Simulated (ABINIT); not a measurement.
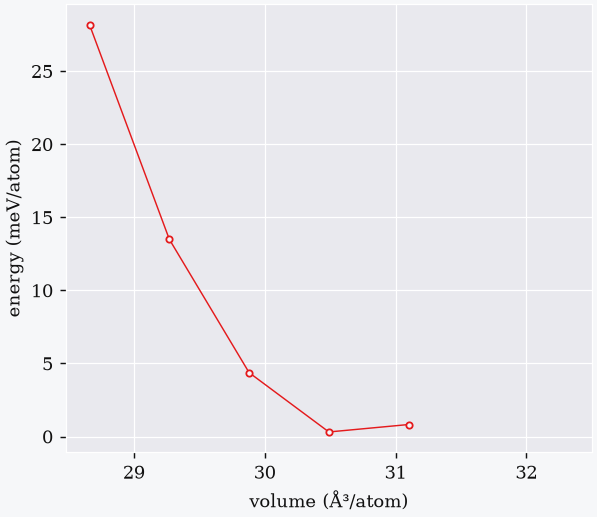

The figure shows the energy against volume for LaTe, space group Pm-3m (No. 221).

Cell as given: a = 3.936 Å, b = 3.936 Å, c = 3.936 Å, α = 90.00°, β = 90.00°, γ = 90.00°; 2 atoms.

Calculation (ABINIT 10.8.3): plane-wave DFT, no spin polarisation; energies at scaled volumes of the given cell, shape and fractions fixed, counted from the fit's minimum, third-order Birch-Murnaghan fit. Level: PBE.

- k mesh: 7×7×7
- occupations: Fermi–Dirac
- smearing width: 0.05 eV
- potentials: JTH PAW PBE v2.0
- wave cutoff: 544.2 eV
- program settings: ecut fine grid 1088.46 eV

The points at volume 31.71 Å³/atom and 32.32 Å³/atom are left out of the plot. What values does the calculation give there?

```csv
volume (Å³/atom),energy (meV/atom)
31.71,5.42
32.32,13.71
```

Note: pressures at fixed basis lie under the slope of the energies.

Run time: the PBE equation of state behind this (2 atoms in its input) took 1.7 min of wall time on one thread of Arm Neoverse V1. Launch command: `abinit run.abi > log 2>&1`. The host was shared with other jobs, which can slow a run.
